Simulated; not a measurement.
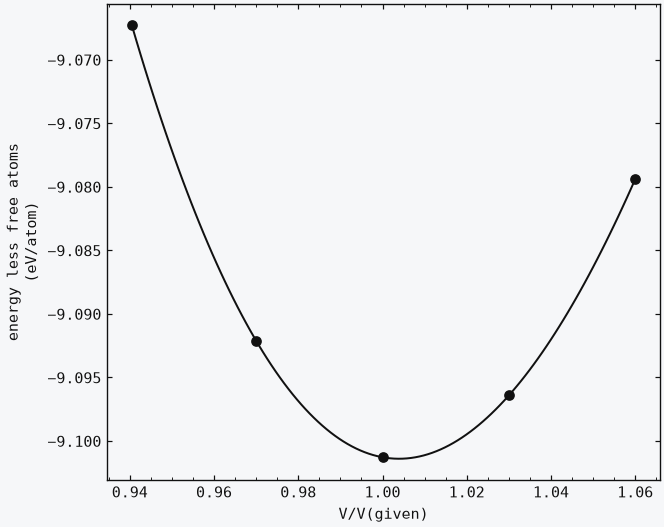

The plot gives the computed energy less free atoms against V/V(given).

How it was computed, with an electronic-structure code: periodic Kohn-Sham DFT of a crystal at fixed atoms, scaled to the stated factor times the given cell; pressure positive in compression, energy less spherical unpolarised free atoms. Level: PBE.

For which of these solids was it computed?
A. GaSb, F-43m (No. 216), 28.6 Å³/atom
B. ZnO, F-43m (No. 216), 12.4 Å³/atom
C. C, Fd-3m (No. 227), 5.7 Å³/atom

C, C: energy less free atoms from −9.1013 eV/atom to −9.0673 eV/atom, V0 5.694 Å³/atom, B0 433 GPa. The others give: GaSb, energy less free atoms from −3.6785 eV/atom to −3.6252 eV/atom; ZnO, energy less free atoms from −4.4764 eV/atom to −4.4662 eV/atom, V0 12.3 Å³/atom, B0 129 GPa.

For GaSb, limits of the calculation: no spin-orbit coupling on heavy atoms; small gap, it may come from the mesh.

Run times: 15 timed runs behind this (inputs of 2 atoms) took 8.6 to 25 s of wall time each (median 14 s), on one thread (processor not recorded). The program was a development build.
